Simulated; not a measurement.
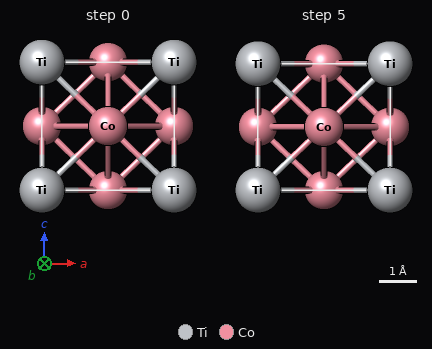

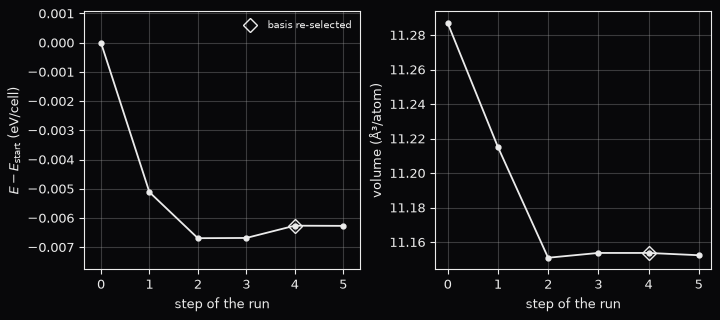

First and last geometry of a relaxation of solid TiCo₃ (set up in P4/mmm), with the history of the run. A ball-and-stick model of the cell of the calculation, seen along the b axis.

Case: biaxial strain in the a-b plane of +2.0 %; c and atoms relaxed.

Level of theory: DFT PBEsol, scalar-relativistic, plane waves, PAW.

Input
```yaml
crystal:
  lattice:
    - [3.5988120099, 0.0, 0.0]
    - [0.0, 3.5988120099, 0.0]
    - [0.0, 0.0, 3.4859081037]
  atoms:
    - { symbol: Ti, position: [0.0, 0.0, 0.0] }
    - { symbol: Co, position: [0.0, 0.5, 0.5], spin: 0.3 }
    - { symbol: Co, position: [0.5, 0.0, 0.5], spin: 0.3 }
    - { symbol: Co, position: [0.5, 0.5, 0.0], spin: 0.3 }
basis:
  ecutwfc: 420
kpoints:
  mp_grid: { grid: [14, 14, 14] }
hamiltonian:
  xc: pbesol
scf:
  occupations: { method: gaussian, width: 0.1 }
output:
  forces: true
  stress: true
  eigenvalues: true
  populations: true
magnetization:
  spin_polarized: true
relax:
  adjacent_minimum: "off"
  f_tol: 0.008
  max_steps: 40
  cell: { stress_tol: 0.015, fix: [a, b, gamma] }
```

Command:
```bash
dft run input.yaml --threads 1 --pin off --max-ram 2560MiB --backend cpu --events-out ev --progress --plain --runs-dir out
```

Q: What do the curves and the structures tell?

A: The run was cut off at its time limit before it had confirmed the relaxation, so the last structure need not be the relaxed one. The atoms keep their places relative to the cell (all moves are under 0.005 Å). The drawn cell changes as follows: a = b unchanged at 3.599 Å, c 3.486 → 3.444 Å (−1.2 %); the volume changes by −1.2 %. Among the contacts that change: Co2–Co4 2.505 → 2.491 Å, Ti1–Co2 2.505 → 2.491 Å. The space group stays P4/mmm (No. 123). After 4 accepted moves (5 points after the start) the energy has fallen by 6.3 meV per cell of the calculation. All forces vanish by symmetry, so only the cell relaxes. The pressure goes from −6.07 to −3.45 GPa. At 1 point the geometry stayed and the basis and grid were re-selected for the new cell (energy shift of 0.4 meV per cell of the calculation at most each time).

Cost: the PBEsol cell relaxation behind this (4 atoms in its input) was stopped at its time limit after 5.9 min of wall time on one thread of Intel Xeon 6975P-C (Granite Rapids), with a peak memory of 1.3 GiB. The host was shared, so the time is rough. The program was a development build.
